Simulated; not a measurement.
Consider Cd2TeSe.

Space group R3m. Spin-orbit coupling, left out here, splits and shifts the levels of such heavy elements, by tenths of an eV up to several eV. The cell comes from a database of computed structures, not from a measurement.

```cif
data_structure
_symmetry_space_group_name_H-M 'P 1'
_symmetry_Int_Tables_number 1
_cell_length_a 4.4945
_cell_length_b 4.4945
_cell_length_c 21.9956
_cell_angle_alpha 90.000
_cell_angle_beta 90.000
_cell_angle_gamma 120.000
_cell_volume 384.79
loop_
_atom_site_label
_atom_site_type_symbol
_atom_site_fract_x
_atom_site_fract_y
_atom_site_fract_z
_atom_site_occupancy
Cd1 Cd 0.00000 0.00000 0.99496 1
Cd2 Cd 0.33333 0.66667 0.66163 1
Cd3 Cd 0.66667 0.33333 0.32830 1
Cd4 Cd 0.66667 0.33333 0.83831 1
Cd5 Cd 0.00000 0.00000 0.50498 1
Cd6 Cd 0.33333 0.66667 0.17165 1
Te1 Te 0.66667 0.33333 0.70930 1
Te2 Te 0.00000 0.00000 0.37597 1
Te3 Te 0.33333 0.66667 0.04264 1
Se1 Se 0.00000 0.00000 0.87408 1
Se2 Se 0.33333 0.66667 0.54075 1
Se3 Se 0.66667 0.33333 0.20742 1
```

These are results of DFT r2SCAN, scalar-relativistic, plane waves, PAW, not measurements.

**What makes up the frontier states of this crystal?**

It is gapped, with a Kohn–Sham gap of 0.66 eV at the computed k-points.
- The top of the valence band: Te 5p (80 %) and Se 4p (15 %) by Löwdin projection on a minimal orbital set; in space Te about 65 %, Cd about 15 % and Se about 15 %.
- The bottom of the conduction band: Cd 5s (65 %) and Se 4s (15 %) by Löwdin projection on a minimal orbital set; in space Cd about 50 %, Se about 35 % and Te about 20 %.

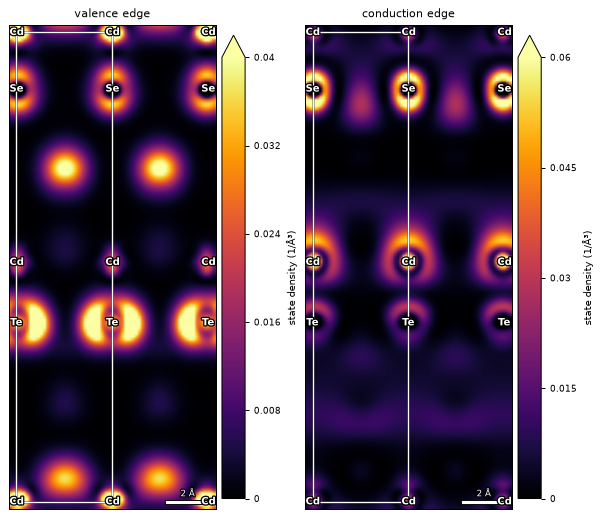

Computed densities of these states (windows −0.6 to 0.0 eV and +0.7 to +1.3 eV about the valence-band maximum) on the (010) plane of the conventional cell.

The plotted fields are those of the smooth pseudo-waves, so they aren't physical inside the PAW spheres.

Run time: 40 s on 1 thread of Intel(R) Xeon(R) 6975P-C (Granite Rapids) (shared host), peak memory 1.5 GiB.
